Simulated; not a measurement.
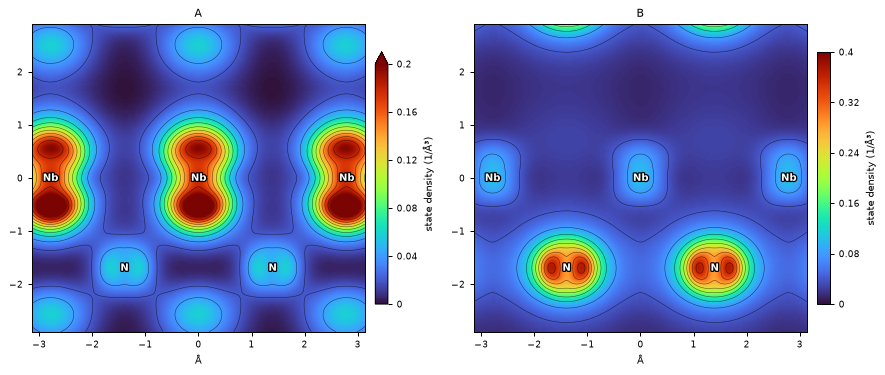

NbN: densities of the states in two energy windows, on the (110) plane of the conventional cell.

Space group P-6m2; the calculation finds a residual pressure of about 17 GPa at this fixed cell. So large a residual pressure suggests that the database cell is idealised or belongs to other conditions.

Level of theory: DFT PBE, scalar-relativistic, plane waves, PAW.

In a PAW calculation such maps are meaningful between the atoms, not at the nuclei.

```
CELL_PARAMETERS angstrom
2.94000 0.00000 0.00000
-1.47000 2.54611 0.00000
0.00000 0.00000 2.79000
ATOMIC_POSITIONS crystal
Nb 0.00000 0.00000 0.50000
N 0.66667 0.33333 0.00000
```

Question: The windows, about the Fermi level, are −8.2 to −5.4 eV and 0.0 to +1.2 eV. Which panel shows which?

Answer: Panel A: 0.0 to +1.2 eV, the empty states just over the Fermi level, mainly Nb 4d (90 %).
Panel B: −8.2 to −5.4 eV, the lower third of the occupied valence band, mainly N 2p (55 %) and Nb 4d (35 %).
The characters are Löwdin shares on a minimal set of atomic orbitals.

Run times: of two timed runs behind this (inputs of 2 atoms), the shorter took 1.8 s of wall time and the longer 6.4 s, on 2 threads of Arm Neoverse V2. Launch command: `dft run input.yaml --threads 2 --pin off --max-ram 5120MiB --backend cpu --events-out ev --progress --plain --runs-dir out`. The hosts were shared with other jobs. The program was a development build.
